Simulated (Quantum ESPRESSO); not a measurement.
# BeTe: 7 runs along one coordinate

System: BeTe (F-43m, 2 atoms in the cell).
Method: Kohn-Sham DFT of a periodic cell, r2SCAN, SG15 PBE 1.2, no spin polarisation (Quantum ESPRESSO 7.5).

The 7 runs differ only in the geometry, by an even scaling of the cell at fixed fractional positions. The structure derives from an entry of the Crystallography Open Database.

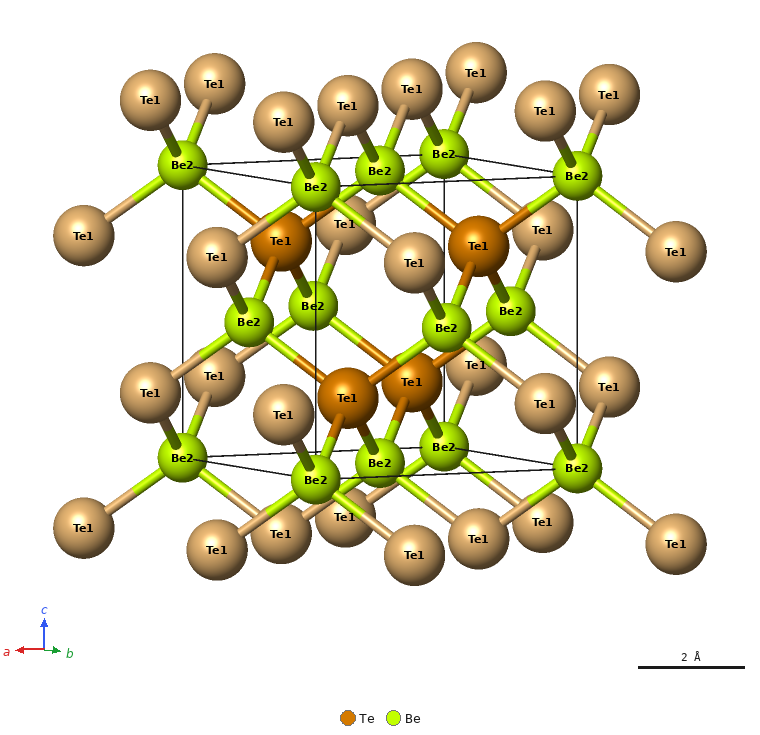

Figure 1. The structure of run 4 (ball-and-stick view of the cell 4 times as large as that of the calculation, set on its symmetry axes, seen at an oblique angle; neighbours outside the cell are drawn fainter; atoms are numbered from 1 in the order of the input). An atom can appear more than once, as a periodic image.

**Input of run 4**
```
&CONTROL
  calculation = 'scf'
  prefix = 'pwscf'
  outdir = './tmp'
  pseudo_dir = './pseudo'
  tstress = .true.
  disk_io = 'nowf'
/
&SYSTEM
  ibrav = 0
  nat = 2
  ntyp = 2
  ecutwfc = 70
  nbnd = 16
  input_dft = 'r2scan'
  occupations = 'smearing'
  smearing = 'fd'
  degauss = 0.00367493
  nosym = .true.
  nr1 = 48
  nr2 = 48
  nr3 = 48
/
&ELECTRONS
  conv_thr = 1d-08
  electron_maxstep = 120
  mixing_beta = 0.5
/
ATOMIC_SPECIES
Te   127.6000 Te_ONCV_PBE-1.2.upf
Be     9.0122 Be_ONCV_PBE-1.2.upf
CELL_PARAMETERS angstrom
   0.0000000000    2.7700000000    2.7700000000
   2.7700000000    0.0000000000    2.7700000000
   2.7700000000    2.7700000000    0.0000000000
ATOMIC_POSITIONS crystal
Te     0.7500000000    0.7500000000    0.7500000000
Be     0.0000000000    0.0000000000    0.0000000000
K_POINTS automatic
6 6 6 0 0 0
```

Command:
```bash
OMP_NUM_THREADS=1 mpirun -n 4 pw.x -nk 4 -in pw.in > pw.out
```

Run 5 differs from it as follows:
```diff
-   0.0000000000    2.7700000000    2.7700000000
-   2.7700000000    0.0000000000    2.7700000000
-   2.7700000000    2.7700000000    0.0000000000
+   0.0000000000    2.7883449055    2.7883449055
+   2.7883449055    0.0000000000    2.7883449055
+   2.7883449055    2.7883449055    0.0000000000
```

**Results, with one run withheld**

```csv
run,volume per atom (Å³),"free energy per atom, from the lowest run given (meV)",pressure (GPa),gap on the mesh (eV)
1,19.979,56.50,8.47,2.21
2,20.404,36.46,6.58,2.27
3,20.829,21.19,4.87,2.32
4,21.254,10.28,3.30,2.37
5,21.679,?,?,?
6,22.104,0.02,0.57,2.46
7,22.529,0.00,−0.62,2.50
```

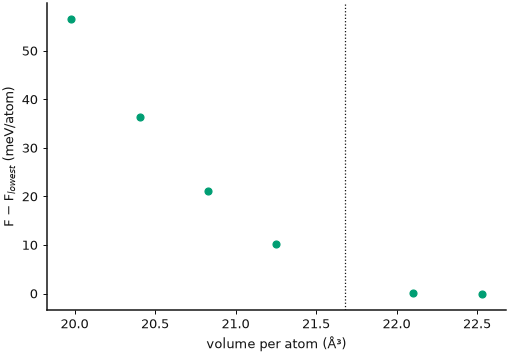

Figure 2. Free energy per atom of the runs given; the dotted line marks run 5.

Fit the runs given and predict run 5.

A cubic polynomial in V^(−2/3) (the Birch–Murnaghan form), fitted to the 6 runs given, misses them by under 0.01 meV per atom. With x = V^(−2/3) − 0.13075 Å⁻², it reads F = 12.54 + 5614.9 x + 6.0735e+05 x² − 5.4208e+05 x³ (meV per atom). At run 5 it gives 3.34 meV per atom, and the run itself gives 3.34. The slope of the fit gives a pressure −dF/dV of 1.91 GPa there, and the run prints 1.88 GPa. The fit has its minimum at 22.317 Å³ per atom, where V d²F/dV² gives 62.4 GPa: the bulk modulus at this level, since symmetry fixes the shape and the positions. The gap on the mesh goes, without turning, from 2.21 eV in run 1 to 2.50 eV in run 7; run 5 has 2.42 eV. These are gaps of this functional on this mesh, which can miss the band edges; they aren't the measured gap.

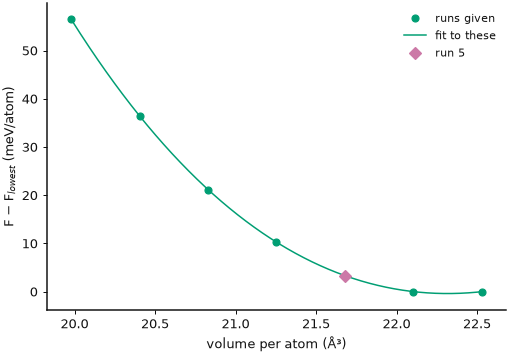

Figure 3. The fit and the withheld run.

**Some lines of the output (run 5)**
```
[...]
     number of k points=   112  Fermi-Dirac smearing, width (Ry)=  0.0037
     total energy              =    -200.51595879 Ry
     total energy              =    -200.62267728 Ry
     total energy              =    -200.64154176 Ry
     total energy              =    -200.64195955 Ry
     total energy              =    -200.64198781 Ry
     total energy              =    -200.64198966 Ry
     total energy              =    -200.64198981 Ry
     total energy              =    -200.64198983 Ry
     the Fermi energy is     9.5177 ev
!    total energy              =    -200.64198983 Ry
     The total energy is F=E-TS. E is the sum of the following terms:
     Computing stress (Cartesian axis) and pressure
          total   stress  (Ry/bohr**3)                   (kbar)     P=       18.76
```

Notes: Further notes kept with the run: potentials made for another functional. Points of doubt noted for this run: potentials made for another functional.

Time and hardware: 7 timed runs behind this (r2SCAN single point; inputs of 2 atoms) took 1.7 to 1.8 min of wall time each (median 1.7 min), on 4 MPI ranks of Arm Neoverse V1. The hosts were shared with other jobs, which can slow a run.
